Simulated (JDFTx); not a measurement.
**A series of single points on Y**

System: Y (P6₃/mmc, 2 atoms in the cell).
Method: Kohn-Sham DFT of a periodic cell, PBE, PseudoDojo-SR-PBE-0.5-standard, no spin polarisation (JDFTx 1.7.0 (patched build)).

The 7 runs differ only in the geometry, by an even scaling of the cell at fixed fractional positions. The structure derives from an entry of the Crystallography Open Database.

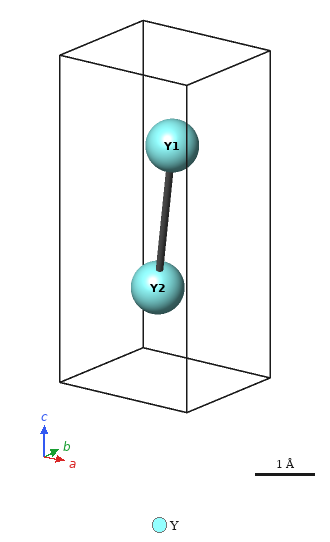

Figure 1. The structure of run 4 (ball-and-stick view of the cell of the calculation, seen slightly off an axis; atoms are numbered from 1 in the order of the input).

**Input of run 4**
```
lattice \
    6.8925870670    -3.4462935335     0.0000000000 \
    0.0000000000     5.9691554979     0.0000000000 \
    0.0000000000     0.0000000000    10.8292645298
coords-type Lattice
ion Y      0.6666666667     0.3333333333     0.7500000000 1
ion Y      0.3333333333     0.6666666667     0.2500000000 1

ion-species pseudo/Y.upf
elec-cutoff 36 288
elec-ex-corr gga-PBE
kpoint-folding 8 8 5
elec-smearing Fermi 0.0018374661
elec-n-bands 17
electronic-SCF nIterations 100 energyDiffThreshold 1e-09
electronic-minimize nIterations 30 energyDiffThreshold 1e-7
forces-output-coords Cartesian

dump-name run.$VAR
dump End Ecomponents EigStats BandEigs Kpoints Forces Stress ElecDensity Dtot KEdensity
```

Command:
```bash
jdftx -c 1 -i Y.in -o Y.out
```

Run 5 differs from it as follows:
```diff
-    6.8925870670    -3.4462935335     0.0000000000 \
-    0.0000000000     5.9691554979     0.0000000000 \
-    0.0000000000     0.0000000000    10.8292645298
+    6.9382346691    -3.4691173346     0.0000000000 \
+    0.0000000000     6.0086874810     0.0000000000 \
+    0.0000000000     0.0000000000    10.9009836035
```

**Results, with one run withheld**

| run | volume per atom (Å³) | free energy per atom, from the lowest run given (meV) | pressure (GPa) |
| --- | --- | --- | --- |
| 1 | 31.031 | 14.66 | 2.56 |
| 2 | 31.691 | 6.04 | 1.59 |
| 3 | 32.351 | 1.24 | 0.69 |
| 4 | 33.012 | 0.00 | −0.13 |
| 5 | 33.672 | ? | ? |
| 6 | 34.332 | 7.16 | −1.61 |
| 7 | 34.992 | 15.07 | −2.26 |

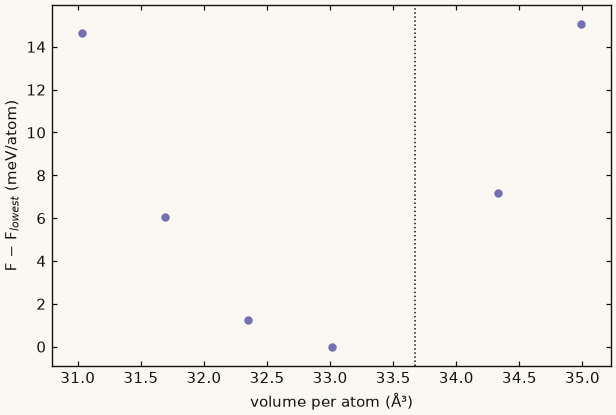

Figure 2. Free energy per atom of the runs given; the dotted line marks run 5.

What should run 5 give?

A cubic polynomial in V^(−2/3) (the Birch–Murnaghan form), fitted to the 6 runs given, misses them by at most 0.01 meV per atom. With x = V^(−2/3) − 0.09749 Å⁻², it reads F = −0.0088822 + 270.56 x + 9.7864e+05 x² − 5.839e+06 x³ (meV per atom). At run 5 it gives 2.06 meV per atom, and the run itself gives 2.06. The slope of the fit gives a pressure −dF/dV of −0.88 GPa there, and the run prints −0.90 GPa. The fit has its minimum at 32.922 Å³ per atom, where V d²F/dV² gives 40.2 GPa. Cell shape and fractional positions are held, so this is the stiffness under even scaling; the relaxed bulk modulus wasn't computed.

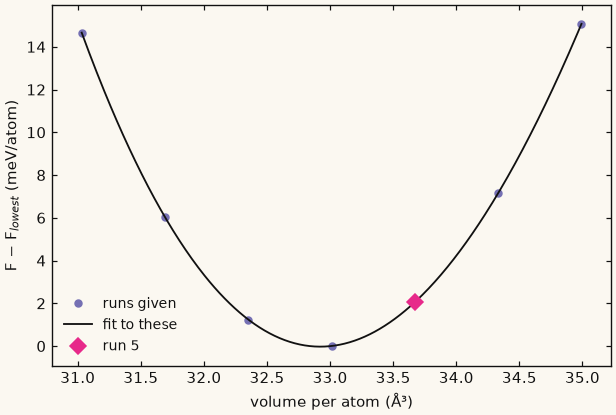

Figure 3. The fit and the withheld run.

**Some lines of the output (run 5)**
```
[...]
unit cell volume = 454.459
     Etot =      -77.1009206620079937
        F =      -77.1024149232671476
	HOMO-LUMO gap: +0.000834
	Optical gap  : +0.004561 at state 14 ( [ +0.000000 +0.500000 +0.400000 ] spin 0 )
```

Cost: 7 timed runs behind this (PBE equation of state; inputs of 2 atoms) took 2.1 to 2.4 min of wall time each (median 2.3 min), on one thread of Arm Neoverse V1. The hosts were shared, so the times are rough.
